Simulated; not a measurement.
# Geometry relaxation of C4HSi4 (part 5 of 5)

Continued. System: C4HSi4 (slab, 9 atoms in the cell). Method: DFT PBEsol, scalar-relativistic, plane waves, PAW, spin-polarised; cutoff 420 eV, 9×9×1 k-mesh, Gaussian smearing of 0.05 eV, collinear spins. The structure derives from an entry of the Crystallography Open Database. The input holds or restrains some coordinates. It belongs to a series of runs on one base structure; here: H put at a bridge Si-Si site.

Trajectory as extended XYZ, continued
```
9
Lattice="3.0806 0.0000 0.0000 0.0000 3.0806 0.0000 0.0000 0.0000 26.6241" Properties=species:S:1:pos:R:3:forces:R:3 step=9 energy=-3484.75621
C     0.0000    1.5403    8.5000    0.0000   0.0000   2.1058
Si    1.5403    1.5403    9.5892    0.0000   0.0000  -2.4346
C     1.5403    0.0000   10.6783    0.0000   0.0000   0.6865
Si    0.0000    0.0000   11.7675    0.0000   0.0000  -0.7649
C     0.0000    1.5403   12.8556    0.0000   0.0000  -0.0191
Si    1.5403    1.5403   13.9029    0.0000   0.0000  -0.0870
C     1.5403    0.0000   14.9936    0.0000   0.0000   0.0037
Si    0.0000    0.0000   16.0568    0.0000   0.0000   0.0781
H     0.0000    1.5403   16.7528    0.0000   0.0000   0.4310
9
Lattice="3.0806 0.0000 0.0000 0.0000 3.0806 0.0000 0.0000 0.0000 26.6241" Properties=species:S:1:pos:R:3:forces:R:3 step=10 energy=-3484.79567
C     0.0000    1.5403    8.5000    0.0000   0.0000   2.1204
Si    1.5403    1.5403    9.5892    0.0000   0.0000  -2.4630
C     1.5403    0.0000   10.6783    0.0000   0.0000   0.7600
Si    0.0000    0.0000   11.7675    0.0000   0.0000  -0.4093
C     0.0000    1.5403   12.8790    0.0000   0.0000   0.0138
Si    1.5403    1.5403   13.9438    0.0000   0.0000  -0.0148
C     1.5403    0.0000   15.0619    0.0000   0.0000   0.0645
Si    0.0000    0.0000   16.1506    0.0000   0.0000  -0.0557
H     0.0000    1.5403   16.9371    0.0000   0.0000  -0.0157
9
Lattice="3.0806 0.0000 0.0000 0.0000 3.0806 0.0000 0.0000 0.0000 26.6241" Properties=species:S:1:pos:R:3:forces:R:3 step=11 energy=-3484.79585
C     0.0000    1.5403    8.5000    0.0000   0.0000   2.1211
Si    1.5403    1.5403    9.5892    0.0000   0.0000  -2.4642
C     1.5403    0.0000   10.6783    0.0000   0.0000   0.7633
Si    0.0000    0.0000   11.7675    0.0000   0.0000  -0.4221
C     0.0000    1.5403   12.8787    0.0000   0.0000   0.0052
Si    1.5403    1.5403   13.9424    0.0000   0.0000   0.0043
C     1.5403    0.0000   15.0619    0.0000   0.0000  -0.0171
Si    0.0000    0.0000   16.1453    0.0000   0.0000   0.0120
H     0.0000    1.5403   16.9299    0.0000   0.0000  -0.0026
```

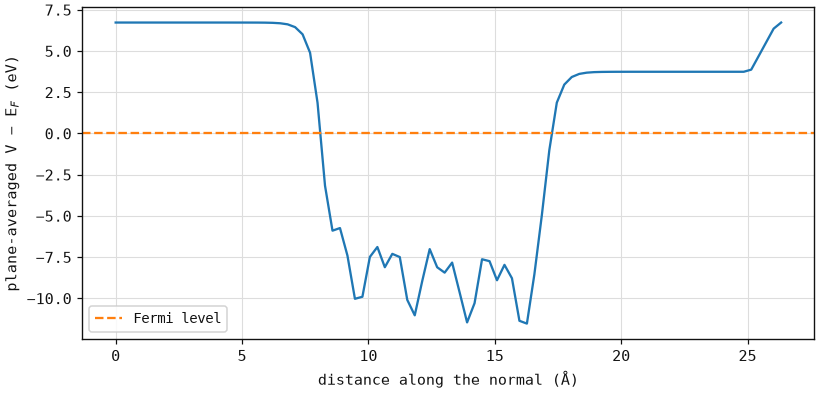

*Plane average of the electrostatic potential energy of an electron across the cell, from the Fermi level.*

The vacuum level lies 3.74 eV above the Fermi level on the upper side and 6.73 eV on the lower.

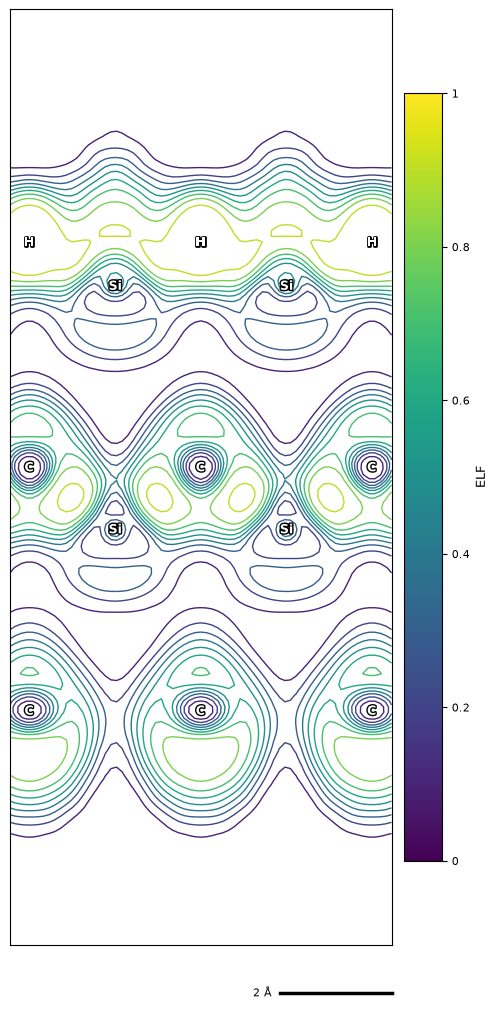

*ELF on the (100) plane of the calculation cell, a cut from vacuum to vacuum.*

The section cuts through C, Si and H sites. Si–H (1.73 Å): the ELF climbs to about 1 towards the hydrogen, as it does in any bond to H. Si–C (1.90 Å): the ELF peaks at about 0.95 between the atoms, as expected for localised, shared-pair bonding. In a PAW calculation such maps are meaningful between the atoms, not at the nuclei.

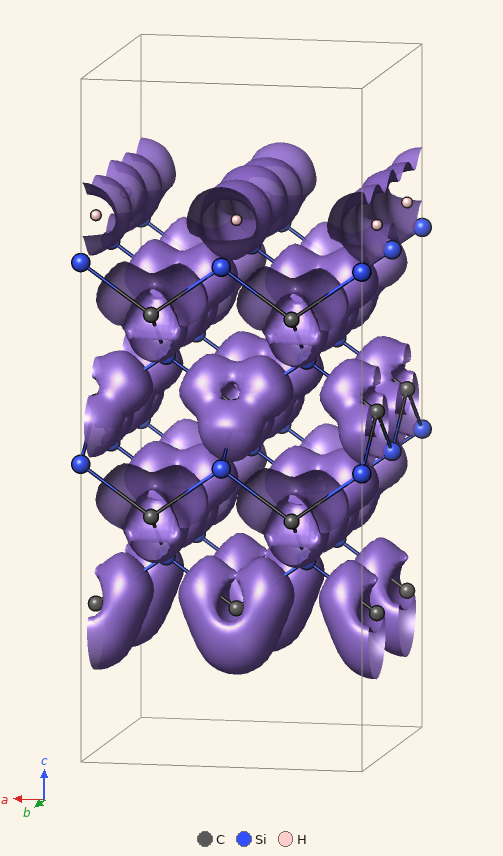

*Isosurface of the ELF at 0.7 (purple), seen at an oblique angle. Core shells and regions of very low density are left out. Sticks mark near contacts.*

Profiles from the grid: Si–H (1.73 Å): the ELF climbs to about 1 towards the hydrogen. Si–C (1.87 Å): the ELF peaks at about 0.95 between the atoms, which marks a shared electron pair.

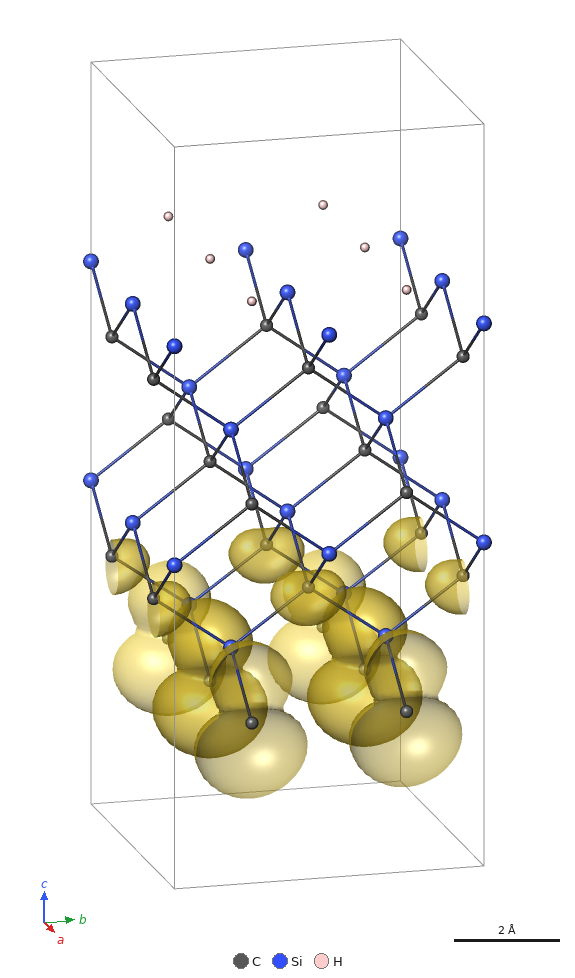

*Isosurfaces of the spin density (up minus down) at +0.02 (yellow) and −0.02 e/Å³ (cyan), seen slightly off an axis. Sticks mark near contacts.*

The largest spin moments sit on C: +0.4 μB in one cell of 9 atoms. The cell of the calculation (9 atoms) carries 0.8 μB net. Only one sign reaches the isovalue.

The run was set up as follows.

The input
```yaml
crystal:
  lattice:
    - [3.0806203182, 0.0, 0.0]
    - [0.0, 3.0806203182, 0.0]
    - [0.0, 0.0, 26.6241463104]
  atoms:
    - { symbol: C, position: [0.0, 0.5, 0.3192590629] }
    - { symbol: Si, position: [0.5, 0.5, 0.3601679335] }
    - { symbol: C, position: [0.5, 0.0, 0.4010768042] }
    - { symbol: Si, position: [0.0, 0.0, 0.4419856749] }
    - { symbol: C, position: [0.0, 0.5, 0.4830872637] }
    - { symbol: Si, position: [0.5, 0.5, 0.5238468577] }
    - { symbol: C, position: [0.5, 0.0, 0.564552899] }
    - { symbol: Si, position: [0.0, 0.0, 0.6062020506] }
    - { symbol: H, position: [0.0, 0.5, 0.5701445565], spin: 1.0 }
basis:
  ecutwfc: 420
kpoints:
  mp_grid: { grid: [9, 9, 1] }
hamiltonian:
  xc: pbesol
scf:
  occupations: { method: gaussian, width: 0.05 }
output:
  forces: true
  eigenvalues: true
  populations: true
  write_density: true
  write_potential: true
  elf: true
  volumetric_format: npy
magnetization:
  spin_polarized: true
relax:
  adjacent_minimum: "off"
  f_tol: 0.03
  max_steps: 70
  constraints: [{ sites: [0, 1, 2, 3] }]
efield:
  axis: 3
  dipole_correction: true
  ramp_width: 0.04
```

Run as:
```bash
dft run input.yaml --threads 2 --pin off --max-ram 5120MiB --backend cpu --events-out ev --progress --plain --runs-dir out
```

Key numbers

- outcome: converged under the restraints of the input
- electrons treated: 33
- free energy: −3484.7959 eV
- work function, top face: 3.74 eV
- work function, bottom face: 6.73 eV
- Fermi energy: 0.044 eV
- gap on the k-point mesh: none (metallic)
- net moment of the cell: 0.80 μB
- integrated absolute moment: 0.83 μB
- final volume: 252.67 Å³
- work function (upper face): 3.74 eV
- largest force (length of the vector) at the end, held atoms and coordinates included: 2.464 eV/Å
- hardware: 2 threads of Intel Xeon (Granite Rapids), 32 GiB of memory available, shared host
- wall time: 3.7 min (CPU time 7.3 min)
- peak memory: 0.98 GiB

The electronic state found may not be the lowest one. Notes on the run: the exchange-correlation potential is rough where the density is thin.
